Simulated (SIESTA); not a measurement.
# BaTiO3: 7 runs along one coordinate

System: BaTiO3 (Amm2, 5 atoms in the cell).
Method: Kohn-Sham DFT of a periodic cell, PBEsol, PseudoDojo 0.4 standard, converted to PSML, no spin polarisation (SIESTA 5.4.2).

The 7 runs differ only in the geometry, by an even scaling of the cell at fixed fractional positions. The structure derives from an entry of the Crystallography Open Database.

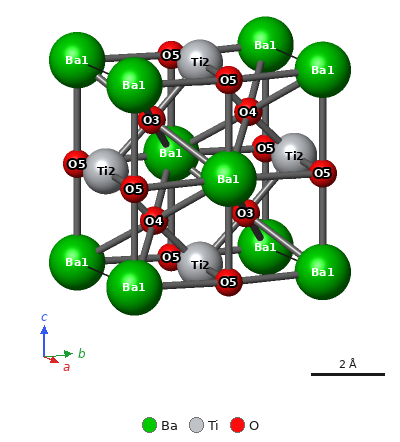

Figure 1. The structure of run 4 (ball-and-stick view of the cell 2 times as large as that of the calculation, set on its symmetry axes, seen slightly off an axis; atoms are numbered from 1 in the order of the input). An atom can appear more than once, as a periodic image.

**Input of run 4**
```
SystemName                      Barioperovskite
SystemLabel                     BaTiO3
NumberOfSpecies                 3
NumberOfAtoms                   5
%block ChemicalSpeciesLabel
  1  56 Ba
  2  22 Ti
  3   8 O
%endblock ChemicalSpeciesLabel

LatticeConstant                 1.0 Ang
%block LatticeVectors
     3.9855000000     0.0000000000     0.0000000000
     0.0000000000     2.8369000000     2.8451500000
     0.0000000000    -2.8369000000     2.8451500000
%endblock LatticeVectors
AtomicCoordinatesFormat         Fractional
%block AtomicCoordinatesAndAtomicSpecies
     0.0000000000     0.0000000000     0.0000000000  1  Ba
     0.5000000000     0.5124000000     0.5124000000  2  Ti
     0.5000000000     0.9918400000     0.5052400000  3  O
     0.5000000000     0.5052400000     0.9918400000  3  O
     0.0000000000     0.4874000000     0.4874000000  3  O
%endblock AtomicCoordinatesAndAtomicSpecies

%block kgrid.MonkhorstPack
    5   0   0  0.0
    0   5   0  0.0
    0   0   5  0.0
%endblock kgrid.MonkhorstPack
XC.Functional                   GGA
XC.Authors                      PBEsol
PAO.BasisSize                   DZP
PAO.EnergyShift                 0.003 Ry
Mesh.Cutoff                     800 Ry
OccupationFunction              FD
ElectronicTemperature           0.05 eV
MaxSCFIterations                120
SCF.MustConverge                false
SCF.Mixer.Method                Pulay
SCF.Mixer.Weight                0.25
SCF.Mixer.History               8
SCF.DM.Tolerance                5.0e-05
SCF.H.Tolerance                 1.0e-03 eV
WriteForces                     true
Charge.Mulliken                 end
%block PAO.Basis
  Ba 5
  n=5 0 2
    4.395 0.000
  n=6 0 2
    9.500 0.000
  n=5 1 2
    5.243 0.000
  n=6 1 1
    9.500
  n=5 2 1
    7.000
  Ti 5
  n=3 0 2
    3.151 0.000
  n=4 0 2
    8.703 0.000
  n=3 1 2
    3.568 0.000
  n=4 1 1
    8.703
  n=3 2 2
    6.267 0.000
%endblock PAO.Basis
```

Command:
```bash
siesta BaTiO3.fdf > BaTiO3.out 2>&1
```

Lattice vectors (Å) and fractional positions of run 4:
```
   3.985500    0.000000    0.000000
   0.000000    2.836900    2.845150
   0.000000   -2.836900    2.845150
Ba  0.000000  0.000000  0.000000
Ti  0.500000  0.512400  0.512400
O   0.500000  0.991840  0.505240
O   0.500000  0.505240  0.991840
O   0.000000  0.487400  0.487400
```

Run 2 differs from it as follows:
```diff
-     3.9855000000     0.0000000000     0.0000000000
-     0.0000000000     2.8369000000     2.8451500000
-     0.0000000000    -2.8369000000     2.8451500000
+     3.9316352889     0.0000000000     0.0000000000
+     0.0000000000     2.7985588135     2.8066973133
+     0.0000000000    -2.7985588135     2.8066973133
```

**Results, with one run withheld**

```tsv
run	volume per atom (Å³)	free energy per atom, from the lowest run given (meV)	pressure (GPa)	gap on the mesh (eV)
1	12.095	19.02	10.34	1.99
2	12.353	?	?	?
3	12.610	0.00	1.82	1.93
4	12.867	0.01	−1.76	1.88
5	13.125	5.48	−4.99	1.84
6	13.382	15.84	−7.83	1.80
7	13.639	30.53	−10.41	1.76
```

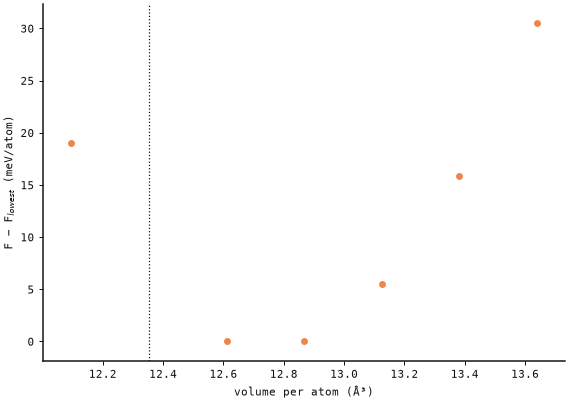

Figure 2. Free energy per atom of the runs given; the dotted line marks run 2.

Estimate the energy of run 2 from the others.

A cubic polynomial in V^(−2/3) (the Birch–Murnaghan form), fitted to the 6 runs given, misses them by at most 0.01 meV per atom. With x = V^(−2/3) − 0.18147 Å⁻², it reads F = 0.95725 − 1774.2 x + 4.6912e+05 x² + 6.5793e+05 x³ (meV per atom). At run 2 it gives 6.08 meV per atom, and the run itself gives 6.09. The slope of the fit gives a pressure −dF/dV of 5.83 GPa there, and the run prints 5.86 GPa. The fit has its minimum at 12.737 Å³ per atom, where V d²F/dV² gives 178 GPa. Cell shape and fractional positions are held, so this is the stiffness under even scaling; the relaxed bulk modulus wasn't computed. The gap on the mesh goes, without turning, from 1.99 eV in run 1 to 1.76 eV in run 7; run 2 has 1.97 eV. These are gaps of this functional on this mesh, which can miss the band edges; they aren't the measured gap.

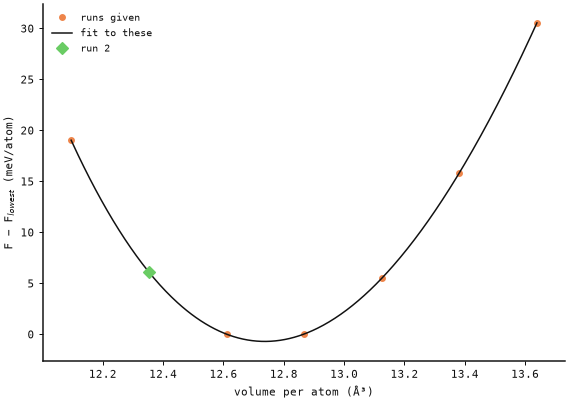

Figure 3. The fit and the withheld run.

**Some lines of the output (run 2)**
```
[...]
outcell: Cell volume (Ang**3)        :     61.7637
stepf: Fermi-Dirac step function
siesta: Etot    =     -3718.908195
siesta: FreeEng =     -3718.908195
        iscf     Eharris(eV)        E_KS(eV)     FreeEng(eV)     dDmax    Ef(eV) dHmax(eV)
siesta: E_KS(eV) =            -3732.1967
siesta: E_KS - E_eggbox =     -3732.1967
siesta: Etot    =     -3732.196671
siesta: FreeEng =     -3732.196671
siesta:         Fermi =      -8.444677
siesta: Cell volume =         61.763690 Ang**3
    Orbital volume contribution        =           4.469982 eV
```

Notes: Points of doubt noted for this run: mulliken charges of long orbitals. With a small basis of atomic orbitals these values can differ much from converged plane-wave results.

Time and hardware: 7 timed runs behind this (PBEsol single point; inputs of 5 atoms) took 97 s to 2.1 min of wall time each (median 2 min), on one thread of Arm Neoverse V1. Launch command of the longest: `siesta < BaTiO3.fdf > BaTiO3.out 2>&1`. The hosts were shared with other jobs, which can slow a run.
